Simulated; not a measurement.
Cell and atoms:

```
CELL_PARAMETERS angstrom
3.29806 0.00000 0.00000
0.00000 3.29806 0.00000
0.00000 0.00000 4.90964
ATOMIC_POSITIONS crystal
Hf 0.00000 0.00000 0.00000
N 0.00000 0.50000 0.25000
Hf 0.50000 0.50000 0.50000
N 0.50000 0.00000 0.75000
```

### What does this file describe?

Composition: HfN. The symmetry is that of I-4m2 (No. 119), on a body-centred tetragonal lattice. The cell comprises 2 formula units: 2 Hf, 2 N. Around each Hf lie four N in a tetrahedral arrangement at 2.06 Å. The neighbours of N are four Hf in a tetrahedral arrangement at 2.06 Å. Some metal-metal contacts may not be counted. The bonds build a three-dimensional framework.

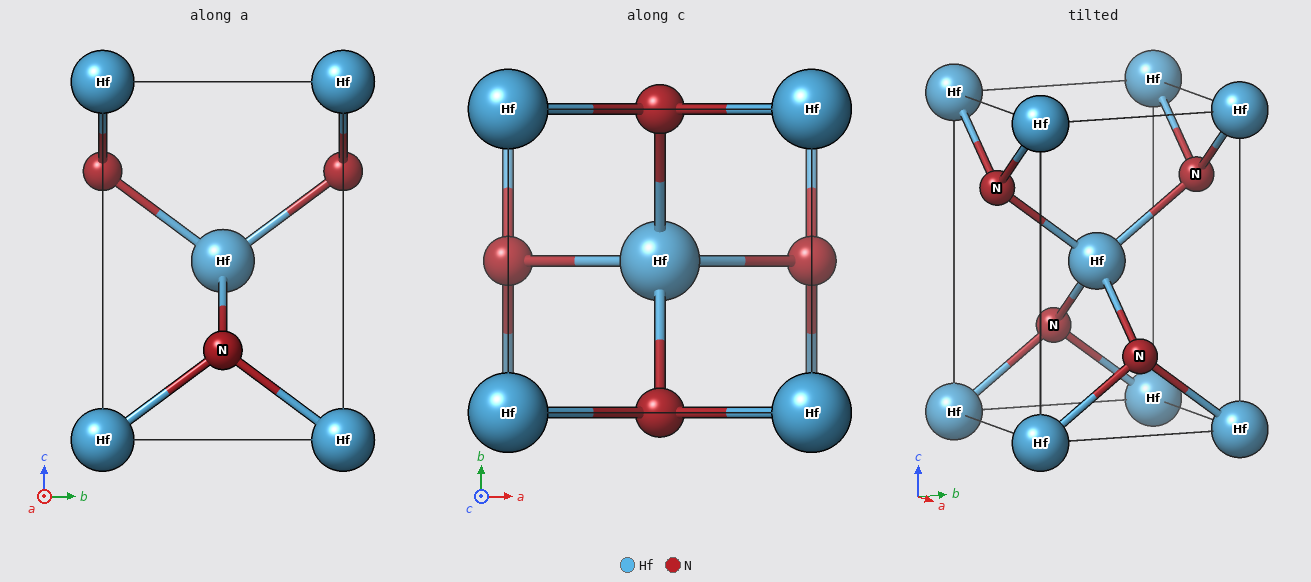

Structure drawing (ball-and-stick), viewed along the a axis, along the c axis and slightly off an axis. The frame is the conventional unit cell; atoms at its boundary are shown with their periodic copies. Colours: hafnium blue, nitrogen red.

Provenance: a structure listed in the Materials Project. The cell was then strained or its atoms displaced on purpose. A calculation with the program used it as input.

At this level of theory the cell isn't at rest (compressed, at 25 GPa), so its distances can differ from those at equilibrium, the more so the softer the solid.

The PBE single point behind this (2 atoms in its input) needed 26 s of wall time on one thread of Intel Xeon at 2.7 GHz, with a peak memory of 0.5 GiB. Launch command: `dft run input.yaml --threads 1 --pin off --max-ram 2560MiB --backend cpu --events-out ev --progress --plain --runs-dir out`. The host was shared, so the time is rough. The program was a development build.
